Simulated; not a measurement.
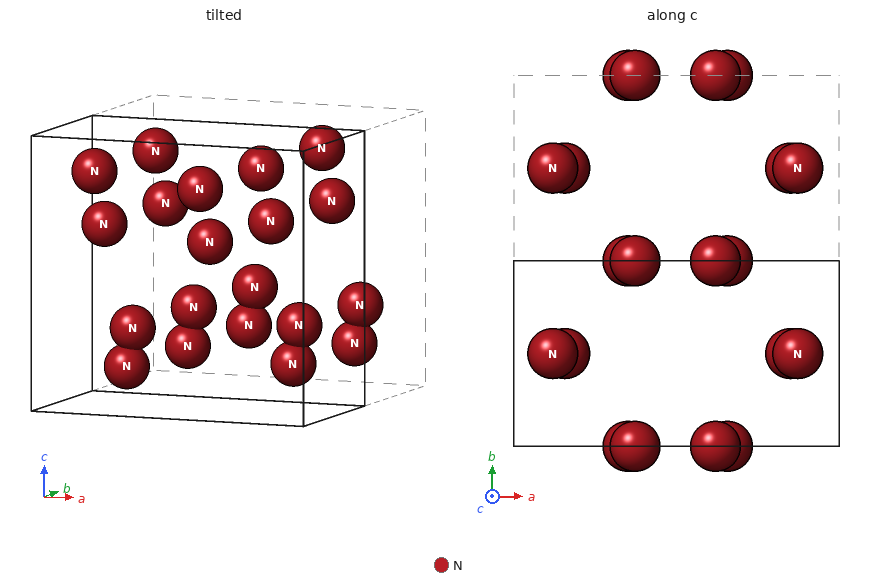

Shown here is a spheres-only view of the crystal, taken slightly off an axis and along the c axis. One conventional unit cell is drawn solid; the view covers 1×2×1 cells.

N, space group Cm (No. 8), a = 7.13 Å, b = 4.06 Å, c = 6.77 Å, α = 90.00°, β = 90.24°, γ = 90.00°.

Computational set-up: DFT PBEsol, scalar-relativistic, plane waves, PAW, plane-wave cutoff 420 eV, k-points about 0.30 Å⁻¹ apart, Gaussian smearing of 0.02 eV, no spin polarisation.

Q: Classify it as metallic or gapped, with the value.

A: An insulator at this level, with a gap of 5.38 eV on the k-mesh (the true edges may lie between mesh points, so the gap can be somewhat smaller).

Q: Give the pressure and its sign.

A: The computed pressure is 6.5 GPa (compressed: it would expand). The stress isn't hydrostatic: its largest component is 18.8 GPa in size.

Starting structure: a structure listed in the Materials Project. The cell was then strained or its atoms displaced on purpose. A calculation with the program used it as input.

At this level of theory the cell isn't at rest (compressed, at 7 GPa and force components up to 31.1 eV/Å), so its distances can differ from those at equilibrium, the more so the softer the solid.

Cost: the PBEsol single point behind this (4 atoms in its input) took 21 s (wall time) on one thread (processor not recorded). Command: `dft run input.yaml --threads 1 --pin off --max-ram 1331MiB --backend cpu --events-out ev --progress --plain --runs-dir out`. The program was a development build.
